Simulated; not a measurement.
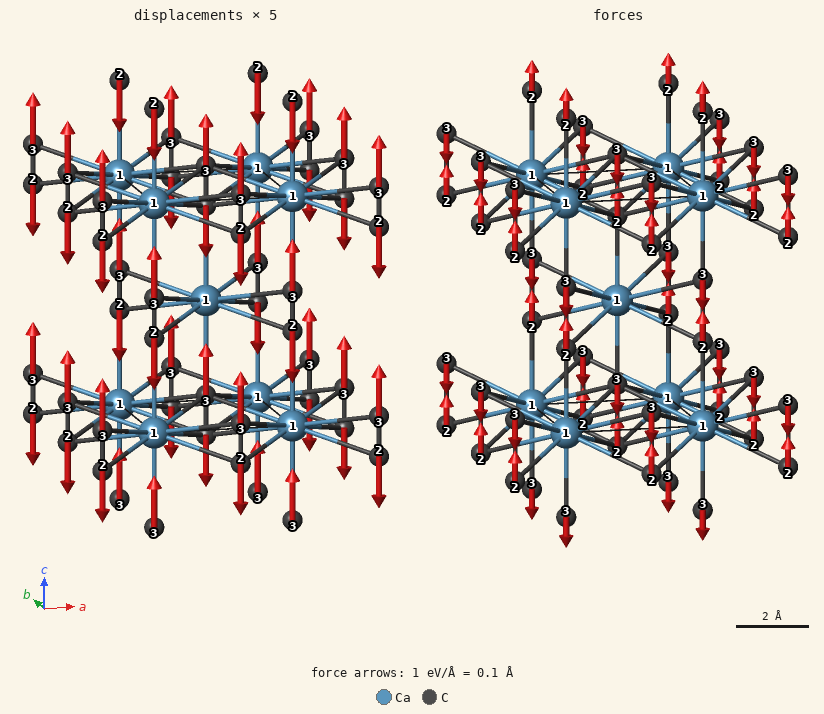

Left: a symmetric starting cell of CaC2 (made from another compound by putting Ca in place of Sr), with red arrows for the displacements applied to it (without the part that the change of the cell carries along). Right: the displaced structure with the computed forces. Besides, the cell is strained by +0.2 % along c and −1.3 % across it (volume −2.3 %). Style: ball-and-stick. Shown: the conventional cell (2 times the calculation's cell), slightly off an axis. Lengths and directions refer to the drawn axes.

Computed with DFT PBEsol, scalar-relativistic, plane waves, PAW. (plane-wave cutoff 420 eV; k-point mesh 16 × 16 × 16; occupations gaussian; smearing width 0.1 eV; no spin polarisation)

Question: How do the forces relate to the distortion?

Answer: The C atoms are displaced by 0.30 Å relative to the cell: C3 0.30 Å along +c. No relaxation follows. The starting cell wasn't computed here and needn't be at equilibrium, so pressure and forces aren't due to the change alone. The pressure is −17.5 GPa (not all of it need come from the change, since the unchanged cell can be under pressure at this level too). The principal stresses (compression positive) are −43.2 GPa along c and −4.6 GPa across it. The largest forces, 8.8 eV/Å, act on C2 and C3; on C2 it points along +c. The forces point straight back along the displacements (cosine −1.00). Among the bonded contacts that change: C–C 1.152 → 1.748 Å, C–Ca 2.696 → 2.405 Å, C–Ca 2.872 → 2.912 Å. The space group stays I4/mmm (No. 139).

The PBEsol single point behind this (3 atoms in its input) took 11 s of wall time on one thread (processor not recorded). The command was `dft run input.yaml --threads 1 --pin off --max-ram 1331MiB --backend cpu --events-out ev --progress --plain --runs-dir out`. The program was a development build.
